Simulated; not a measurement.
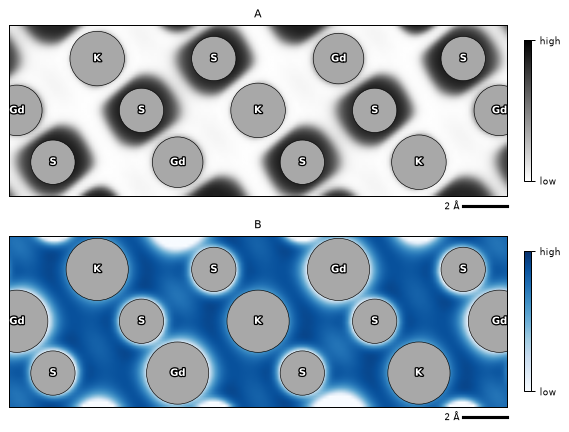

KGdS$_{2}$: 2 fields on the (110) plane of the conventional cell, with unlabelled colour scales. Grey discs cover the atomic cores.

Space group R-3m; not relaxed (largest force 1.3 eV/Å); site moments Gd: +7.0 μB (×3) in one cell of 12 atoms (parallel main moments, as the calculation's own cell holds one site of this kind); spin-polarised.

Computed with an electronic-structure code, DFT, PAW plane waves, HSE06.

```
K Gd S
1.0
     4.04128    0.00000    0.00000
    -2.02064    3.49985    0.00000
     0.00000    0.00000   21.72440
K Gd S
3 3 6
Direct
  0.00000 0.00000 0.00000
  0.66667 0.33333 0.33333
  0.33333 0.66667 0.66667
  0.33333 0.66667 0.16667
  0.00000 0.00000 0.50000
  0.66667 0.33333 0.83333
  0.00000 0.00000 0.24160
  0.66667 0.33333 0.57493
  0.33333 0.66667 0.90827
  0.66667 0.33333 0.09173
  0.33333 0.66667 0.42507
  0.00000 0.00000 0.75840
```

> Match the panels to the quantities (electron localisation function and electrostatic potential energy of an electron).

Panel A: electron localisation function. Panel B: electrostatic potential energy of an electron (low next to the atoms, rising into the space between them). From the grid: Gd–S (2.84 Å): the ELF peaks at about 0.85 in the valence shell of S, 0.9 Å from its nucleus, and drops to about 0.15 between the two atoms; no localised pair shows between them. K–S (3.07 Å): the ELF peaks at about 0.85 in the valence shell of S, 0.9 Å from its nucleus, and drops to about 0.05 between the two atoms: a largely ionic contact.

The run behind this (4 atoms in its input) took 40 s (wall time) on 2 threads (processor not recorded). The program was a development build.
